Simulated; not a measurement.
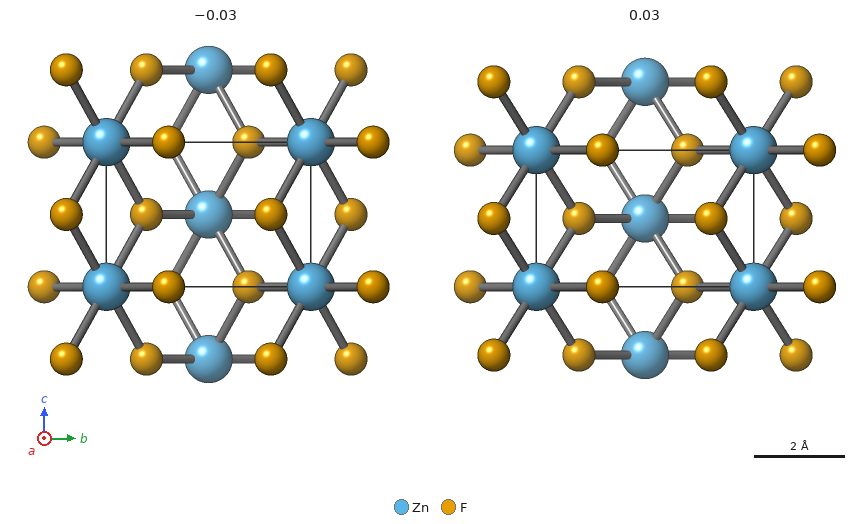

A crystal of ZnF2 (set up in P4_2/mnm), under biaxial strain in the a–b plane (c and atoms relaxed), with energies (extrapolated to zero smearing) counted from the relaxed crystal, which is the row at zero. The picture shows the first and the last member. A ball-and-stick model of the cell of the calculation, seen along the a axis.

Computed with an electronic-structure code: DFT r2SCAN, scalar-relativistic, plane waves, PAW. (plane-wave cutoff 500 eV; k-point mesh 6 × 6 × 8; occupations gaussian; smearing width 0.02 eV; no spin polarisation; force threshold 0.008 eV/Å)

```tsv
strain	energy (meV/atom)	a (Å)	c (Å)	band gap (eV)
−0.03	9.99	4.561	3.225	4.24
−0.02	4.41	4.608	3.191	4.25
−0.01	?	?	?	?
0.0	0.00	4.703	3.127	4.28
0.01	1.00	4.750	3.098	4.30
0.02	3.98	4.797	3.072	4.34
0.03	8.83	4.844	3.047	4.34
```

Q: One row is withheld. What does the calculation give there?

A: A parabola through three neighbouring rows (−0.03, −0.02, 0.0) gives, with Lagrange weights, (−0.3333)(9.99) + (1.0000)(4.41) + (0.3333)(0.00) = 1.08 meV/atom. The calculation gives 1.11 meV/atom (a = 4.655 Å, c = 3.158 Å). The estimate is 0.03 meV/atom too low. For the gap a parabola through the rows −0.03, −0.02, 0.0 gives 4.26 eV, and the calculation 4.26 eV (semilocal gaps, lower than measured ones as a rule). From the first member to the last: F–Zn 1.961 → 2.083 Å, F–Zn 2.049 → 2.030 Å.

The whole series:

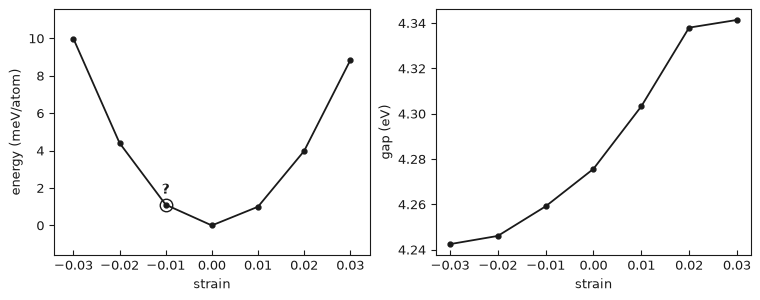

Wall time of the runs with 6 atoms in the input, where recorded: r2SCAN single point, 6.4 s on one thread of Intel Xeon 6975P-C (Granite Rapids); r2SCAN cell relaxation (6 runs), 2.1 to 2.9 min each on one thread of Arm Neoverse N1. The times give a sense of scale, and aren't a controlled comparison. The hosts were shared, so the times are rough. The program was a development build.
